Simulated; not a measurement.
## Energy of TaN along a shift of atoms along one path

System: TaN (Imm2, 2 atoms in the cell).
Method: DFT LDA, scalar-relativistic, plane waves, PAW, no spin polarisation.

The 5 runs differ only in the geometry, by a shift of atoms along one path in a fixed cell. The shift s is measured from run 3: N2 moves along the Cartesian direction (−0.71, 0.00, −0.71), and Ta1 with it in fixed proportion. The structure derives from an entry of the Crystallography Open Database.

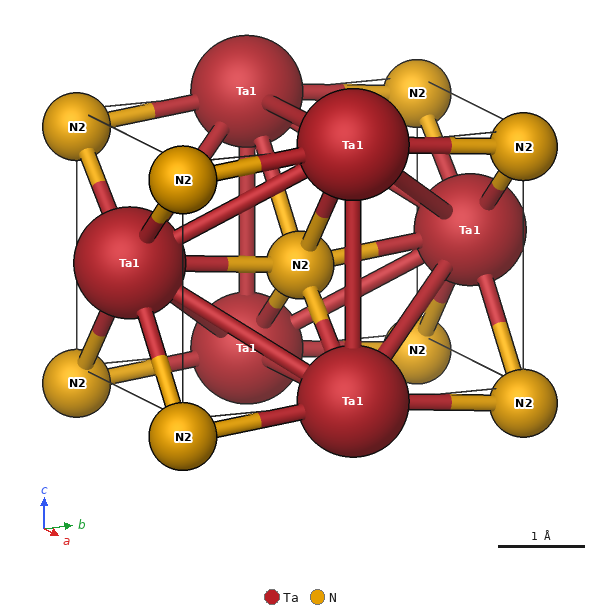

Figure 1. The structure of run 3 (ball-and-stick view of the cell 2 times as large as that of the calculation, set on its symmetry axes, seen slightly off an axis; atoms are numbered from 1 in the order of the input).

### Input of run 3
```yaml
crystal:
  lattice:
    - [0.0, 2.174269374, 2.174269374]
    - [2.174269374, 0.0, 2.174269374]
    - [2.174269374, 2.174269374, 0.0]
  atoms:
    - { symbol: Ta, position: [0.5, 0.5052335408, 0.5] }
    - { symbol: "N", position: [0.0, -0.0676089181, 0.0] }
basis:
  ecutwfc: 520.0
kpoints:
  mp_grid: { grid: [18, 18, 18] }
hamiltonian:
  xc: lda
scf:
  occupations: { method: gaussian, width: 0.15 }
output:
  forces: true
  stress: true
  eigenvalues: true
```

Command:
```bash
dft run input.yaml --threads 1 --pin off --max-ram 2048MiB --backend cpu --events-out ev --progress --plain --runs-dir out
```

Run 4 differs from it as follows:
```diff
-    - { symbol: Ta, position: [0.5, 0.5052335408, 0.5] }
-    - { symbol: "N", position: [0.0, -0.0676089181, 0.0] }
+    - { symbol: Ta, position: [0.5, 0.5069780544, 0.5] }
+    - { symbol: "N", position: [0.0, -0.0901452241, 0.0] }
```

### Results, with one run withheld

| run | shift s of N2 (Å) | free energy per atom, from the lowest run given (meV) | pressure (GPa) | force along the path (eV/Å) |
| --- | --- | --- | --- | --- |
| 1 | −0.1386 | 0.00 | 0.97 | −0.713 |
| 2 | −0.0693 | 39.12 | 4.04 | −1.573 |
| 3 | 0.0000 | 110.26 | 9.12 | −2.545 |
| 4 | 0.0693 | ? | ? | ? |
| 5 | 0.1386 | 363.92 | 25.03 | −4.813 |

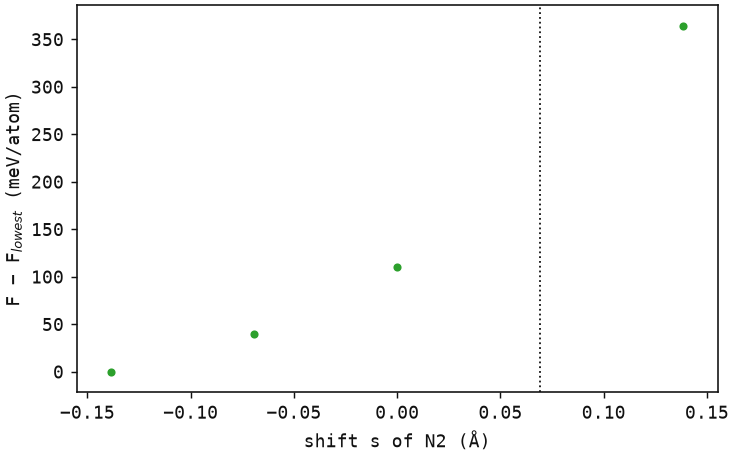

Figure 2. Free energy per atom of the runs given; the dotted line marks run 4.

What should run 4 give?

A quadratic polynomial in the coordinate, fitted to the 4 runs given, misses them by at most 1.11 meV per atom. With x = s + 0.0173, it reads F = 89.524 + 1182.9 x + 3696.2 x² (meV per atom). At run 4 it gives 219.68 meV per atom, and the run itself gives 217.32. The slope of the fit gives a force −dF/ds of −3.646 eV/Å along the path (summed over the atoms that move), and the printed forces give −3.646 eV/Å. The fit has no minimum inside this range.

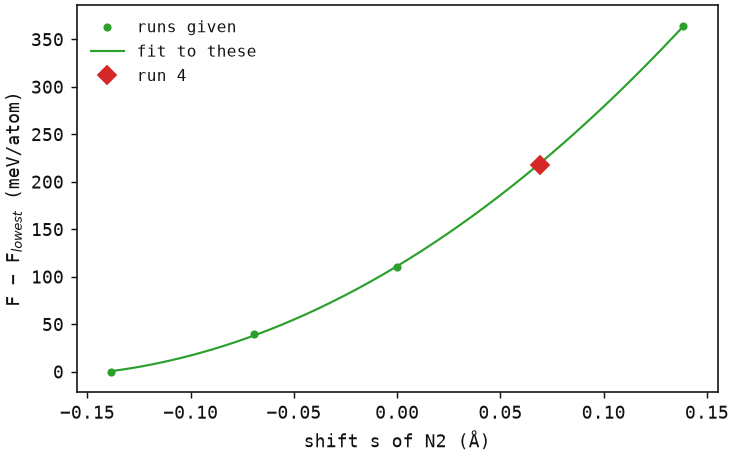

Figure 3. The fit and the withheld run.

### Output, shortened to warnings, some set-up lines, iterations and results (run 4)
```
Basis set: ecut = 520 eV, 537 PW (Γ)
Symmetry: 4 space group operations
k-points: 865 of 5832 (time reversal used)
Initial density: superposition of atomic densities (neutral atoms: chi_scale 0, normalization atom), corrected by the library's trained network
[...]
SCF iter   1: F=—  HF=-10058.276774 eV  |F-HF|=—  |Δ(HF+E_count)|=         —  Δρ=1.84e-2  dr2=7.22e-2  ethr=1.77e-3  ⟨swp⟩=5.4  Hψ=57019  notcnv=0
SCF iter   2: F=—  HF=-10058.266856 eV  |F-HF|=—  |Δ(HF+E_count)|=   9.92e-3  Δρ=1.14e-2  dr2=3.00e-2  ethr=4.01e-4  ⟨swp⟩=1.0  Hψ=18165  notcnv=0
SCF iter   3: F=—  HF=-10058.259475 eV  |F-HF|=—  |Δ(HF+E_count)|=   7.38e-3  Δρ=1.02e-3  dr2=1.26e-4  ethr=1.66e-4  ⟨swp⟩=2.1  Hψ=14419  notcnv=0
SCF iter   4: F=—  HF=-10058.259399 eV  |F-HF|=—  |Δ(HF+E_count)|=   7.55e-5  Δρ=1.92e-4  dr2=6.41e-6  ethr=7.01e-7  ⟨swp⟩=2.0  Hψ=18956  notcnv=0
SCF iter   5: F=—  HF=-10058.259396 eV  |F-HF|=—  |Δ(HF+E_count)|=   2.89e-6  Δρ=2.99e-5  dr2=9.29e-8  ethr=3.56e-8  ⟨swp⟩=2.8  Hψ=18097  notcnv=0
SCF iter   6: F=-10058.259396 eV  HF=-10058.259396 eV  |F-HF|=2.84e-9  |Δ(HF+E_count)|=   2.32e-8  Δρ=8.17e-6  dr2=6.44e-9  ethr=5.16e-10  ⟨swp⟩=3.4  Hψ=46146  notcnv=0
SCF 1 converged in 6 iterations: F = -10058.259396 eV  dr2 = 6.44e-9
SCF converged after 6 iterations
Free energy (F): -10058.259396 eV
Harris-Foulkes:  -10058.259396 eV  (|F-HF|=2.84e-9)
Internal energy: -10058.251205 eV  (E = F + TS)
E sigma→0 (E₀):  -10058.255300 eV
Entropy (-TS):   -0.008192 eV (-4.096 meV/atom)
Fermi energy:    21.900622 eV
--- Per-component energies (eV) ---
  E_band       = -36.972005
  E_kinetic    = 505.631122
  E_local      = -585.499526  (includes V_loc(G=0)·N_el)
  E_nonlocal   = 68.917967
  E_hartree    = 198.847716
  E_xc         = -279.108957
  E_vxc        = -283.662372  (∫ρ·V_xc dr)
  E_paw        = -8268.524596  (= ΣΔE_a)
  E_vpaw       = -140.053938  (= ΣTr[D̂ρ^β])
  E_aug_tail   = 0.000052  (compensation charges beyond the density's cutoff)
  E_ewald      = -1698.853929
  E_core_change = 0.338947  (= ΣΔE_core)
  E_smearing   = -0.008192  (= −TS)
  E_closure    = -0.000000  (closes the sum)
  Σ components = -10058.259396   (vs F -10058.259396, Δ=0.00e0)
--- Forces (eV/Å), atoms counted from 1 ---
  atom   1  Ta    -2.39294149     0.00000000    -2.39294149
  atom   2  N      2.39296430     0.00000000     2.39296430
  max |Σ_I F_I| component: 2.28e-5 eV/Å
--- Stress (GPa, compression-positive) ---
       24.210661       0.000000      -7.378462
        0.000000      -0.017665       0.000000
       -7.378462       0.000000      24.210661
  P = ⅓ Tr σ = 16.1346 GPa (161.346 kbar)
```

Notes: Spin–orbit coupling is left out, which matters for Ta.

Run times: 5 timed runs behind this (LDA single point; inputs of 2 atoms) took 12 to 17 s of wall time each (median 12 s), on one thread of Intel Xeon 6975P-C (Granite Rapids). The hosts were shared, so the times are rough. The program was a development build.
